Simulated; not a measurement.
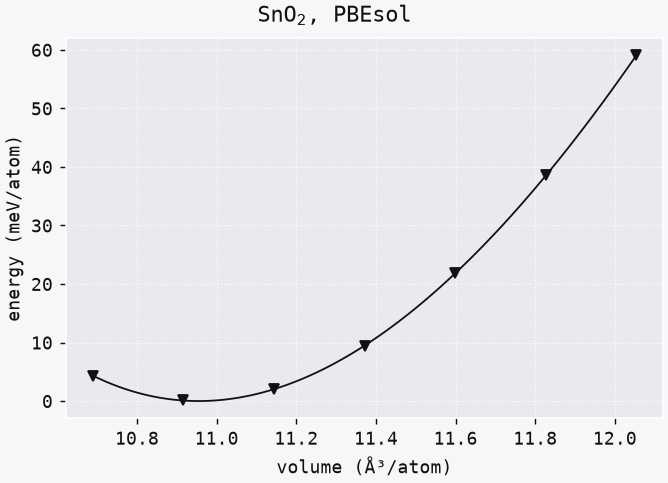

The picture above shows the energy against volume for SnO₂, space group Fm-3m (No. 225).

Structure:
```yaml
crystal:
  lattice:
    - [0.00000, 2.57415, 2.57415]
    - [2.57415, 0.00000, 2.57415]
    - [2.57415, 2.57415, 0.00000]
  atoms:
    - { symbol: Sn, position: [0.00000, 0.00000, 0.00000] }
    - { symbol: O, position: [0.75000, 0.75000, 0.75000] }
    - { symbol: O, position: [0.25000, 0.25000, 0.25000] }
```

Calculation: plane-wave DFT, no spin polarisation; energies at scaled volumes of the given cell, shape and fractions fixed, counted from the fit's minimum, third-order Birch-Murnaghan fit. Level: PBEsol.

```json
{"setting": "k mesh", "value": "9×9×9"}
{"setting": "occupations", "value": "Fermi–Dirac"}
{"setting": "smearing width", "value": "0.05 eV"}
{"setting": "potentials", "value": "built-in PAW"}
{"setting": "wave cutoff", "value": "420 eV"}
{"setting": "density cutoff", "value": "1680 eV"}
```

This calculation gives: equilibrium volume 10.96 Å³/atom and bulk modulus 206 GPa.

Now the level changes from PBEsol to r2SCAN. The second calculation uses wave cutoff 500.0 eV. Predict the effect.

The equilibrium volume falls from 10.96 to 10.84 Å³/atom (−1.1 %) and the bulk modulus rises from 206 to 228 GPa (+11 %).

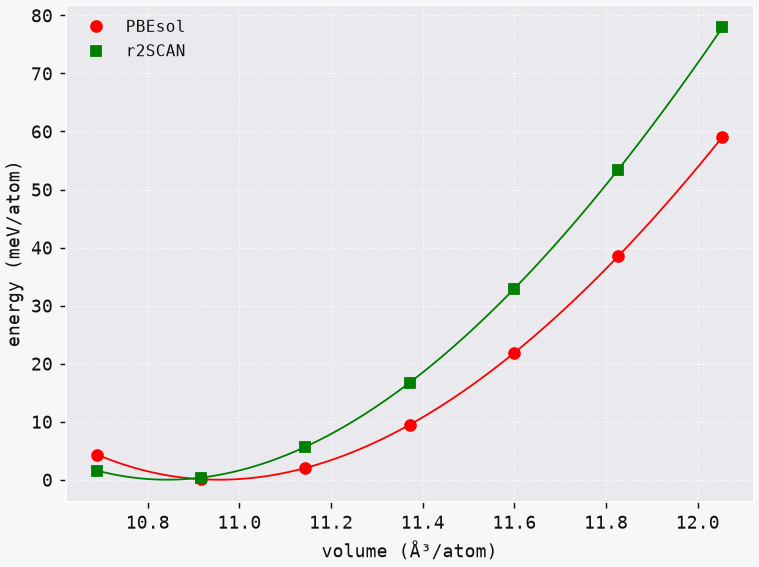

The two results together.

V0 and the bulk modulus come from third-order Birch–Murnaghan fits.

Wall time of the runs with 3 atoms in the input: PBEsol single point (7 runs), 1.1 to 1.8 s each; r2SCAN single point (7 runs), 2.2 to 3.7 s each; PBEsol equation of state, 10 s; r2SCAN equation of state, 21 s. They ran on one thread of Intel Xeon at 2.3 GHz. This isn't a like-for-like benchmark. The hosts were shared, and the program was a development build.
